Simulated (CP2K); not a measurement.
# A series of single points on ZnCu

System: ZnCu (Pm-3m, 2 atoms in the cell).
Method: Kohn-Sham DFT of a periodic cell, PBE, GTH-PBE with UZH-TZVP basis, no spin polarisation (CP2K 2026.2).

The 6 runs differ only in the geometry, by an even scaling of the cell at fixed fractional positions. The structure derives from an entry of the Crystallography Open Database.

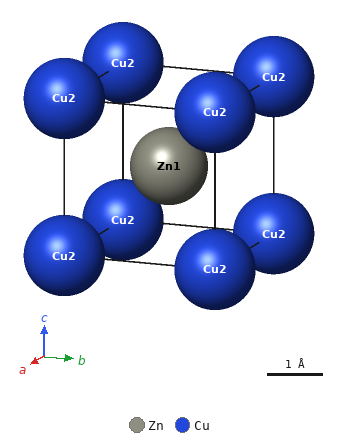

Figure 1. The structure of run 4 (spheres-only view of the cell of the calculation, seen slightly off an axis; atoms are numbered from 1 in the order of the input).

## Input of run 4
```
&GLOBAL
  PROJECT zncu_eos
  RUN_TYPE ENERGY_FORCE
  PRINT_LEVEL LOW
&END GLOBAL
&FORCE_EVAL
  METHOD QS
  STRESS_TENSOR ANALYTICAL
  &DFT
    BASIS_SET_FILE_NAME BASIS_MOLOPT_UZH
    POTENTIAL_FILE_NAME POTENTIAL_UZH
    WFN_RESTART_FILE_NAME previous-RESTART.kp
    &MGRID
      CUTOFF 450
      REL_CUTOFF 60
      NGRIDS 5
    &END MGRID
    &QS
      METHOD GPW
      EPS_DEFAULT 1.0E-10
    &END QS
    &KPOINTS
      SCHEME MONKHORST-PACK 9 9 9
      GAMMA_CENTERED T
      SYMMETRY T
      SYMMETRY_BACKEND SPGLIB
    &END KPOINTS
    &SCF
      SCF_GUESS RESTART
      EPS_SCF 1.0E-6
      MAX_SCF 100
      ADDED_MOS 13
      CHOLESKY OFF
      EPS_EIGVAL 1.0E-7
      &DIAGONALIZATION ON
        ALGORITHM STANDARD
      &END DIAGONALIZATION
      &MIXING ON
        METHOD BROYDEN_MIXING
        ALPHA 0.4
        BETA 1.5
        NBUFFER 8
      &END MIXING
      &SMEAR ON
        METHOD FERMI_DIRAC
        ELECTRONIC_TEMPERATURE 580.23
      &END SMEAR
    &END SCF
    &XC
      &XC_FUNCTIONAL PBE
      &END XC_FUNCTIONAL
    &END XC
    &PRINT
      &KPOINTS ON
      &END KPOINTS
      &MULLIKEN ON
      &END MULLIKEN
      &MO ON
        ENERGIES T
        OCCUPATION_NUMBERS T
        &EACH
          QS_SCF 0
        &END EACH
        ADD_LAST NUMERIC
      &END MO
    &END PRINT
  &END DFT
  &SUBSYS
    &CELL
      ABC 2.9645038797 2.9645038797 2.9645038797
      ALPHA_BETA_GAMMA 90.0000000000 90.0000000000 90.0000000000
      PERIODIC XYZ
    &END CELL
    &COORD
      SCALED
      Zn  0.5000000000 0.5000000000 0.5000000000
      Cu  0.0000000000 0.0000000000 0.0000000000
    &END COORD
    &KIND Zn
      BASIS_SET TZVP-MOLOPT-PBE-GTH-q12
      POTENTIAL GTH-PBE-q12
    &END KIND
    &KIND Cu
      BASIS_SET TZVP-MOLOPT-PBE-GTH-q11
      POTENTIAL GTH-PBE-q11
    &END KIND
    &PRINT
      &ATOMIC_COORDINATES ON
      &END ATOMIC_COORDINATES
      &CELL ON
      &END CELL
    &END PRINT
  &END SUBSYS
  &PRINT
    &FORCES ON
    &END FORCES
    &STRESS_TENSOR ON
    &END STRESS_TENSOR
  &END PRINT
&END FORCE_EVAL
```

Command:
```bash
OMP_NUM_THREADS=1 cp2k.psmp -i zncu_eos.inp -o zncu_eos.out
```

Lattice vectors (Å) and fractional positions of run 4:
```
   2.964504    0.000000    0.000000
   0.000000    2.964504    0.000000
   0.000000    0.000000    2.964504
Zn  0.500000  0.500000  0.500000
Cu  0.000000  0.000000  0.000000
```

Run 3 differs from it as follows:
```diff
-      ABC 2.9645038797 2.9645038797 2.9645038797
+      ABC 2.9252343038 2.9252343038 2.9252343038
```

## Results, with one run withheld

```tsv
run	volume per atom (Å³)	free energy per atom, from the lowest run given (meV)	pressure (GPa)
1	12.005	41.98	13.04
2	12.260	24.07	9.50
3	12.516	?	?
4	13.026	0.00	1.06
5	13.282	0.11	−1.16
6	13.537	3.56	−3.13
```

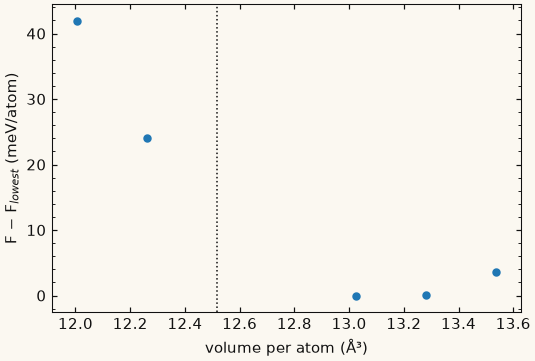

Figure 2. Free energy per atom of the runs given; the dotted line marks run 3.

Fit the runs given and predict run 3.

A cubic polynomial in V^(−2/3) (the Birch–Murnaghan form), fitted to the 5 runs given, misses them by under 0.01 meV per atom. With x = V^(−2/3) − 0.18276 Å⁻², it reads F = 3.0263 + 2136.3 x + 3.3707e+05 x² + 9.7671e+05 x³ (meV per atom). At run 3 it gives 11.45 meV per atom, and the run itself gives 11.48. The slope of the fit gives a pressure −dF/dV of 6.35 GPa there, and the run prints 6.35 GPa. The fit has its minimum at 13.144 Å³ per atom, where V d²F/dV² gives 114 GPa: the bulk modulus at this level, since symmetry fixes the shape and the positions.

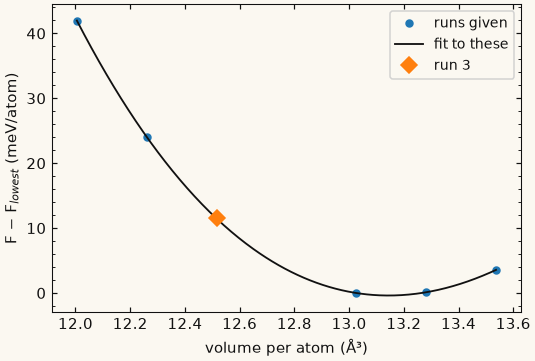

Figure 3. The fit and the withheld run.

## Some lines of the output (run 3)
```
[...]
 CELL| Volume [angstrom^3]:                                            25.031217
 CELL_REF| Volume [angstrom^3]:                                        25.031217
                        Smear method:                                FERMI_DIRAC
  Step     Update method      Time    Convergence         Total energy    Change
  Fermi energy:                                                 0.26113868975585
  Total energy:                                              -108.36546074532765
  Total energy (extrapolated to T->0):                       -108.36538874633318
 MO| E(Fermi):            0.261139 a.u.          7.105945 eV
 MO| Band gap:            0.393208 a.u.         10.699743 eV
 MO| Band gap:            0.389075 a.u.         10.587272 eV
```

Run times: 6 timed runs behind this (PBE single point; inputs of 2 atoms) took 2.2 to 3.7 min of wall time each (median 2.6 min), on one thread of Arm Neoverse V1. The hosts were shared, so the times are rough.
